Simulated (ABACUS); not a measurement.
InSe: single-point calculation at one volume of an equation of state (part 2 of 2)

InSe (4 atoms in the cell); Kohn-Sham DFT of a periodic cell, PBEsol, PseudoDojo NC SR 0.4.1 PBEsol standard, no spin polarisation (ABACUS 3.10.1); cutoff 1183.69 eV, 8×8×8 k-mesh, fermi-dirac of 0.05 eV. The structure derives from an entry of the Crystallography Open Database. It belongs to a series of runs on one base structure; here: volume scaled by 1.02.

Geometry of the input (Å; fractional positions):
```
2.0132  1.1623  8.4959
-2.0132  1.1623  8.4959
0.0000  -2.3247  8.4959
In 0.8886  0.8886  0.8886
In 0.0000  0.0000  0.0000
Se 0.1719  0.1719  0.1719
Se 0.3835  0.3835  0.3835
```

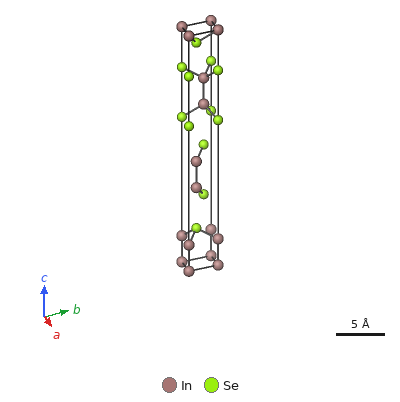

**Figure 1.** The structure (ball-and-stick view of the cell 3 times as large as that of the calculation, set on its symmetry axes, seen slightly off an axis). An atom can appear more than once, as a periodic image.

The program's output, continued
```
----------------------------------------------------------
 E_KohnSham     -749.7671816129      -10201.1058433363
 E_Harris       -749.4615158930      -10196.9470478624
 E_Fermi        0.5408761970         7.3589981912
----------------------------------------------------------

 PW ALGORITHM --------------- ION=   1  ELEC=   4--------------------------------

 Density error is 0.00014796839294
                          Error Threshold = 4.16267491331e-06
----------------------------------------------------------
     Energy           Rydberg                 eV
----------------------------------------------------------
 E_KohnSham     -749.7676120363      -10201.1116995469
 E_Harris       -749.8299961701      -10201.9604792321
 E_Fermi        0.5438043238         7.3988374014
----------------------------------------------------------

 PW ALGORITHM --------------- ION=   1  ELEC=   5--------------------------------

 Density error is 8.0256348558e-06
                          Error Threshold = 2.55117918863e-07
----------------------------------------------------------
     Energy           Rydberg                 eV
----------------------------------------------------------
 E_KohnSham     -749.7676434318      -10201.1121267045
 E_Harris       -749.7586636710      -10200.9899507908
 E_Fermi        0.5437702893         7.3983743382
----------------------------------------------------------

 PW ALGORITHM --------------- ION=   1  ELEC=   6--------------------------------

 Density error is 8.52528935108e-07
                          Error Threshold = 1.38373014755e-08
----------------------------------------------------------
     Energy           Rydberg                 eV
----------------------------------------------------------
 E_KohnSham     -749.7676454172      -10201.1121537177
 E_Harris       -749.7609491652      -10201.0210465354
 E_Fermi        0.5438304253         7.3991925302
----------------------------------------------------------

 PW ALGORITHM --------------- ION=   1  ELEC=   7--------------------------------

 Density error is 1.25027994467e-07
                          Error Threshold = 1.46987747432e-09
----------------------------------------------------------
     Energy           Rydberg                 eV
----------------------------------------------------------
 E_KohnSham     -749.7676455021      -10201.1121548726
 E_Harris       -749.7680511863      -10201.1176744895
 E_Fermi        0.5438859360         7.3999477918
----------------------------------------------------------

 PW ALGORITHM --------------- ION=   1  ELEC=   8--------------------------------

 Density error is 9.27231231581e-09
                          Error Threshold = 2.15565507701e-10
----------------------------------------------------------
     Energy           Rydberg                 eV
----------------------------------------------------------
 E_KohnSham     -749.7676455221      -10201.1121551448
 E_KS(sigma->0) -749.7676409284      -10201.1120926442
 E_Harris       -749.7673125951      -10201.1076254404
 E_band         -67.1991995974       -914.2920155633
 E_one_elec     -412.4657014861      -5611.8837697776
 E_Hartree      229.5327763615       3122.9536362757
 E_xc           -175.1669048163      -2383.2680065256
 E_Ewald        -391.6678063938      -5328.9138901160
 E_entropy(-TS) -0.0000091874        -0.0001250013
 E_descf        0.0000000000         0.0000000000
 E_exx          0.0000000000         0.0000000000
 E_Fermi        0.5438881291         7.3999776304
----------------------------------------------------------

 charge density convergence is achieved
 final etot is -10201.112155 eV
 EFERMI = 7.3999776304 eV

 STATE ENERGY(eV) AND OCCUPATIONS    NSPIN == 1
 1/17 kpoint (Cartesian) = 0.0000 0.0000 0.0000 (11051 pws)
       1       -40.2985     0.00390625
       2       -40.2985     0.00390625
       3       -40.2900     0.00390625
       4       -40.2900     0.00390625
       5       -40.2526     0.00390625
       6       -40.2526     0.00390625
       7       -40.2461     0.00390625
       8       -40.2461     0.00390625
       9       -40.2367     0.00390625
      10       -40.2309     0.00390625
      11       -7.47681     0.00390625
      12       -7.30341     0.00390625
      13       -7.30341     0.00390625
      14       -7.22398     0.00390625
      15       -7.22398     0.00390625
      16       -7.20793     0.00390625
      17       -7.20793     0.00390625
      18       -7.06119     0.00390625
      19       -7.06119     0.00390625
      20       -7.05773     0.00390625
      21       -6.23029     0.00390625
      22       -5.85405     0.00390625
      23        1.00909     0.00390625
      24        3.78380     0.00390625
      25        5.74134     0.00390625
      26        5.96466     0.00390625
      27        5.96466     0.00390625
      28        6.05631     0.00390625
      29        6.05631     0.00390625
      30        8.82766    1.55251e-15
      31        9.19696    9.62514e-19
      32        11.5839    1.77956e-39
      33        11.5839    1.77956e-39
      34        12.3246    6.56360e-46
      35        12.6553    8.79977e-49

 2/17 kpoint (Cartesian) = 0.031044 0.017923 0.0049043 (11059 pws)
       1       -40.2984      0.0234375
       2       -40.2984      0.0234375
       3       -40.2900      0.0234375
       4       -40.2900      0.0234375
       5       -40.2526      0.0234375
       6       -40.2526      0.0234375
       7       -40.2461      0.0234375
       8       -40.2461      0.0234375
       9       -40.2367      0.0234375
      10       -40.2308      0.0234375
      11       -7.48033      0.0234375
      12       -7.35766      0.0234375
      13       -7.30137      0.0234375
      14       -7.29019      0.0234375
      15       -7.21362      0.0234375
      16       -7.21229      0.0234375
      17       -7.19991      0.0234375
      18       -7.08969      0.0234375
      19       -7.06216      0.0234375
      20       -7.00624      0.0234375
      21       -6.06093      0.0234375
      22       -5.71147      0.0234375
      23        1.11649      0.0234375
      24        3.51782      0.0234375
      25        4.97058      0.0234375
      26        5.58690      0.0234375
      27        5.77174      0.0234375
      28        5.89434      0.0234375
      29        6.15575      0.0234375
      30        9.16414    1.11315e-17
      31        9.88875    5.65835e-24
      32        10.8637    1.92604e-32
      33        11.7312    5.61147e-40
      34        11.9947    2.88726e-42
      35        12.6783    3.33235e-48

 3/17 kpoint (Cartesian) = 0.062089 0.035847 0.0098087 (11011 pws)
       1       -40.2984      0.0234375
       2       -40.2983      0.0234375
       3       -40.2900      0.0234375
       4       -40.2899      0.0234375
       5       -40.2526      0.0234375
       6       -40.2526      0.0234375
       7       -40.2461      0.0234375
       8       -40.2461      0.0234375
       9       -40.2366      0.0234375
      10       -40.2308      0.0234375
      11       -7.52631      0.0234375
      12       -7.41394      0.0234375
      13       -7.40633      0.0234375
      14       -7.29954      0.0234375
      15       -7.22209      0.0234375
      16       -7.18895      0.0234375
      17       -7.17724      0.0234375
      18       -7.10414      0.0234375
      19       -7.06385      0.0234375
      20       -6.95989      0.0234375
      21       -5.65808      0.0234375
      22       -5.36609      0.0234375
      23        1.29871      0.0234375
      24        2.76956      0.0234375
      25        3.81927      0.0234375
      26        5.24076      0.0234375
      27        5.38707      0.0234375
      28        5.52209      0.0234375
      29        6.26000      0.0234375
      30        9.17882    8.30029e-18
      31        9.34276    3.12667e-19
      32        11.2066    2.02160e-35
      33        11.3665    8.25975e-37
      34        11.9372    9.12556e-42
      35        13.5436    1.01544e-55

 4/17 kpoint (Cartesian) = 0.093133 0.053770 0.014713 (11024 pws)
       1       -40.2984      0.0234375
       2       -40.2982      0.0234375
       3       -40.2900      0.0234375
       4       -40.2898      0.0234375
       5       -40.2526      0.0234375
       6       -40.2526      0.0234375
       7       -40.2461      0.0234375
       8       -40.2461      0.0234375
       9       -40.2366      0.0234375
      10       -40.2307      0.0234375
      11       -7.59843      0.0234375
      12       -7.49586      0.0234375
      13       -7.41517      0.0234375
      14       -7.30058      0.0234375
      15       -7.23154      0.0234375
      16       -7.16528      0.0234375
      17       -7.15147      0.0234375
      18       -7.11436      0.0234375
      19       -7.06407      0.0234375
      20       -6.92814      0.0234375
      21       -5.21668      0.0234375
      22       -5.00351      0.0234375
      23        1.11201      0.0234375
      24        1.98792      0.0234375
      25        3.52618      0.0234375
      26        5.06886      0.0234375
      27        5.12248      0.0234375
      28        5.18467      0.0234375
      29        5.90292      0.0234375
      30        8.56474    1.79019e-12
      31        9.13267    2.08895e-17
      32        10.8488    2.59064e-32
      33        11.2855    4.17821e-36
      34        11.9836    3.60738e-42
      35        13.6253    1.98307e-56

 5/17 kpoint (Cartesian) = 0.12418 0.071694 0.019617 (11048 pws)
       1       -40.2984      0.0117188
       2       -40.2982      0.0117188
       3       -40.2900      0.0117188
       4       -40.2897      0.0117188
       5       -40.2526      0.0117188
       6       -40.2526      0.0117188
       7       -40.2462      0.0117188
       8       -40.2461      0.0117188
       9       -40.2366      0.0117188
      10       -40.2307      0.0117188
      11       -7.62691      0.0117188
      12       -7.52787      0.0117188
      13       -7.41273      0.0117188
      14       -7.30153      0.0117188
      15       -7.23533      0.0117188
      16       -7.15606      0.0117188
      17       -7.14018      0.0117188
      18       -7.11831      0.0117188
      19       -7.06345      0.0117188
      20       -6.91655      0.0117188
      21       -5.00543      0.0117188
      22       -4.84836      0.0117188
      23       0.876084      0.0117188
      24        1.64139      0.0117188
      25        3.84182      0.0117188
      26        4.90467      0.0117188
      27        4.95107      0.0117188
      28        5.05302      0.0117188
      29        5.60296      0.0117187
      30        8.38590    3.20105e-11
      31        9.10944    1.66206e-17
      32        10.7988    3.52203e-32
      33        11.1313    4.55802e-35
      34        11.9744    2.16797e-42
      35        13.5622    3.50588e-56

 6/17 kpoint (Cartesian) = 0.0000 0.035847 0.0098087 (11062 pws)
       1       -40.2984      0.0234375
       2       -40.2984      0.0234375
       3       -40.2900      0.0234375
       4       -40.2900      0.0234375
       5       -40.2526      0.0234375
       6       -40.2526      0.0234375
       7       -40.2461      0.0234375
       8       -40.2461      0.0234375
       9       -40.2367      0.0234375
      10       -40.2308      0.0234375
      11       -7.48026      0.0234375
      12       -7.35732      0.0234375
      13       -7.30143      0.0234375
      14       -7.29063      0.0234375
      15       -7.21359      0.0234375
      16       -7.21230      0.0234375
      17       -7.19991      0.0234375
      18       -7.08989      0.0234375
      19       -7.06211      0.0234375
      20       -7.00624      0.0234375
      21       -6.05699      0.0234375
      22       -5.71586      0.0234375
      23        1.12908      0.0234375
      24        3.48417      0.0234375
      25        4.97201      0.0234375
      26        5.57477      0.0234375
      27        5.74163      0.0234375
      28        5.92667      0.0234375
      29        6.21336      0.0234375
      30        9.09815    4.16661e-17
      31        9.89771    4.72981e-24
      32        10.8620    1.99322e-32
      33        11.7450    4.25813e-40
      34        12.1047    3.19948e-43
      35        12.6278    9.14538e-48

[... levels at 11 further k points ...]

------------------------------------------------------------------------------------------
 TOTAL-FORCE (eV/Angstrom)
------------------------------------------------------------------------------------------
                       In1         0.0000000000         0.0000000000         0.2288061390
                       In2         0.0000000000         0.0000000000        -0.2104320972
                       Se1         0.0000000000         0.0000000000         0.0429541223
                       Se2         0.0000000000         0.0000000000        -0.0613281641
------------------------------------------------------------------------------------------

----------------------------------------------------------------
 TOTAL-STRESS (KBAR)
----------------------------------------------------------------
        -3.8495469512         0.0000000000         0.0000000000
        -0.0000000000        -3.8495469509        -0.0000000000
        -0.0000000000         0.0000000000       -13.1069047096
----------------------------------------------------------------
 TOTAL-PRESSURE: -6.935333 KBAR

 --------------------------------------------
 !FINAL_ETOT_IS -10201.1121551448395621 eV
 --------------------------------------------
```

Standard output
```
ABACUS v3.10.1

               Atomic-orbital Based Ab-initio Computation at UStc

%%%%%%%%%%%%%%%%%%%%%%%%%%%%%%%%%%%%%%%%%%%%%%%%%%%%%%%%%%%%%%%%%%%%%%%%%%%%%%%%%%%%%%%%%%%%%%%%%%%%%%%%%
 Warning: the number of valence electrons in pseudopotential > 3 for In: [Kr] 4d10 5s2 5p1
 Warning: the number of valence electrons in pseudopotential > 6 for Se: [Ar] 3d10 4s2 4p4
 Pseudopotentials with additional electrons can yield (more) accurate outcomes, but may be less efficient.
 If you're confident that your chosen pseudopotential is appropriate, you can safely ignore this warning.
%%%%%%%%%%%%%%%%%%%%%%%%%%%%%%%%%%%%%%%%%%%%%%%%%%%%%%%%%%%%%%%%%%%%%%%%%%%%%%%%%%%%%%%%%%%%%%%%%%%%%%%%%

 UNIFORM GRID DIM        : 100 * 100 * 100
 UNIFORM GRID DIM(BIG)   : 100 * 100 * 100
 ---------------------------------------------------------
 Self-consistent calculations for electrons
 ---------------------------------------------------------
 SPIN    KPOINTS         PROCESSORS  THREADS
 1       65              4           4
 ---------------------------------------------------------
 Use plane wave basis
 ---------------------------------------------------------
 ELEMENT NATOM       XC
 In      2
 Se      2
 ---------------------------------------------------------
 Initial plane wave basis and FFT box
 ---------------------------------------------------------
 -------------------------------------------
 SELF-CONSISTENT :
 -------------------------------------------
 START CHARGE      : atomic
 ITER       ETOT/eV          EDIFF/eV         DRHO
 DA1     -1.02004579e+04   0.00000000e+00   1.7679e-01
 DA2     -1.02009940e+04  -5.36113518e-01   4.3171e-02
 DA3     -1.02011058e+04  -1.11804425e-01   2.4144e-03
 DA4     -1.02011117e+04  -5.85621065e-03   1.4797e-04
 DA5     -1.02011121e+04  -4.27157610e-04   8.0256e-06
 DA6     -1.02011122e+04  -2.70131703e-05   8.5253e-07
 DA7     -1.02011122e+04  -1.15485571e-06   1.2503e-07
 DA8     -1.02011122e+04  -2.72267308e-07   9.2723e-09
----------------------------------------------------------------
 TOTAL-STRESS (KBAR)
----------------------------------------------------------------
        -3.8495469512         0.0000000000         0.0000000000
        -0.0000000000        -3.8495469509        -0.0000000000
        -0.0000000000         0.0000000000       -13.1069047096
----------------------------------------------------------------
 TOTAL-PRESSURE: -6.935333 KBAR
```

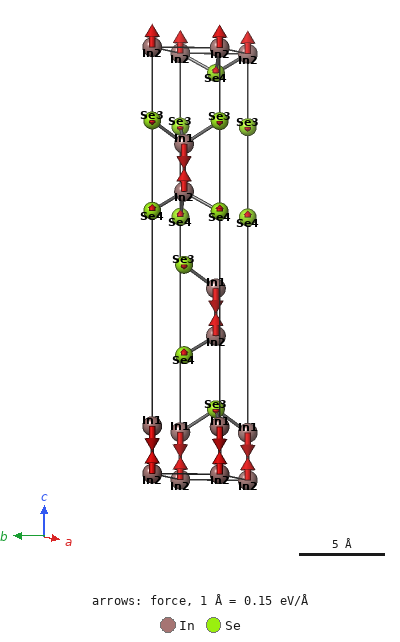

**Figure 2.** Forces on the atoms as red arrows (ball-and-stick view of the cell 3 times as large as that of the calculation, set on its symmetry axes, seen at an oblique angle; atoms are numbered from 1 in the order of the input). The largest act on In1 (0.23 eV/Å); In2 (0.21 eV/Å). The geometry is not a stationary point of this energy.
